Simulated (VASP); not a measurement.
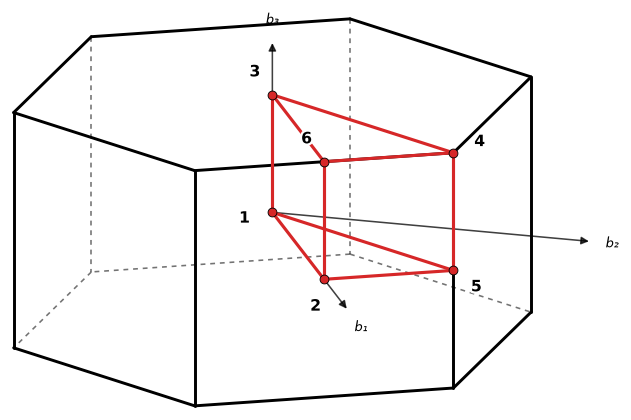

Crystal: HfS2, the end point of a relaxation with VASP Kohn-Sham DFT of a periodic cell, optB86b-vdW, VASP PAW PBE potentials, recommended (VASP 6.6.1). The first Brillouin zone of a primitive hexagonal lattice (hP; extended symbol hP2) is drawn with its special points numbered. All values are computed from the atomic coordinates in the standard setting (tolerance 0.002 Å).

a = 3.614 Å, b = 3.614 Å, c = 5.839 Å, α = 90.00°, β = 90.00°, γ = 120.00°.

Labels and path follow the convention of Hinuma et al. (2017), as computed by seekpath; the arrows show the directions of the reciprocal primitive vectors b₁, b₂, b₃, in which coordinates are given.

**Give the label and coordinates of each numbered point.**

| no. | label | coordinates |
| --- | --- | --- |
| 1 | Γ | (0, 0, 0) |
| 2 | M | (1/2, 0, 0) |
| 3 | A | (0, 0, 1/2) |
| 4 | H | (1/3, 1/3, 1/2) |
| 5 | K | (1/3, 1/3, 0) |
| 6 | L | (1/2, 0, 1/2) |

The optB86b-vdW cell relaxation behind this (3 atoms in its input) took 10 min of wall time on one MPI rank of Intel Xeon 6975P-C (Granite Rapids). Command: `mpirun -np 1 vasp_std > vasp.out`. The host was shared with other jobs, which can slow a run.
